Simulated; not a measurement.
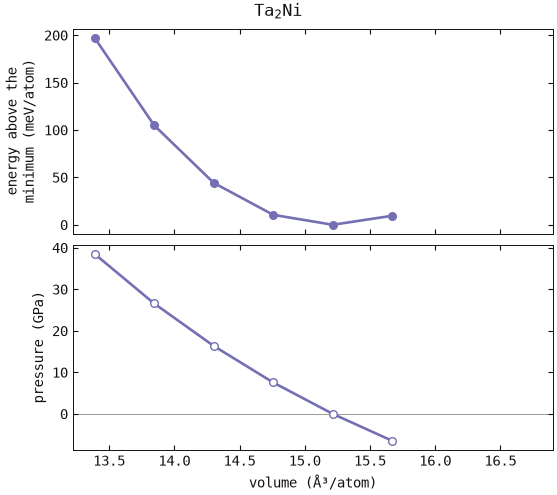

The picture above shows the energy above the minimum and pressure against volume for Ta₂Ni, space group I4/mcm (No. 140).

Structure:
```
Ta Ni
1.0
    -3.08071    3.08071    2.40467
     3.08071   -3.08071    2.40467
     3.08071    3.08071   -2.40467
Ta Ni
4 2
Direct
  0.15879 0.65879 0.81758
  0.65879 0.84121 0.50000
  0.84121 0.34121 0.18242
  0.34121 0.15879 0.50000
  0.75000 0.75000 0.00000
  0.25000 0.25000 0.00000
```

Computed with an electronic-structure code: third-order Birch-Murnaghan fit to density functional energies at scaled volumes of the given relaxed cell, shape and atoms relaxed at each volume (as far as symmetry leaves them free); energies count from the fitted minimum; plane waves with PAW datasets, Γ-centred k mesh. Level: PBEsol, no spin polarisation.

```json
{"setting": "wave cutoff", "value": "420 eV"}
{"setting": "k mesh", "value": "10×10×10"}
{"setting": "occupations", "value": "Gaussian"}
{"setting": "smearing width", "value": "0.1 eV"}
```

The points at volume 16.128 Å³/atom and 16.736 Å³/atom are left out of the plot. What values does the calculation give there?

```tsv
volume (Å³/atom)	energy above the minimum (meV/atom)	pressure (GPa)
16.128	36.1	-12.07
16.736	94.2	-18.28
```

Caveats: no spin polarisation, a magnetic state may lie lower.

Wall time of the runs with 6 atoms in the input, where recorded: PBEsol fixed-volume relaxation (7 runs), 1.9 to 2.4 min each; PBEsol cell relaxation, 3.4 min. They ran on one thread of Arm Neoverse V1. The times give a sense of scale, and aren't a controlled comparison. The hosts were shared with other jobs. The program was a development build.
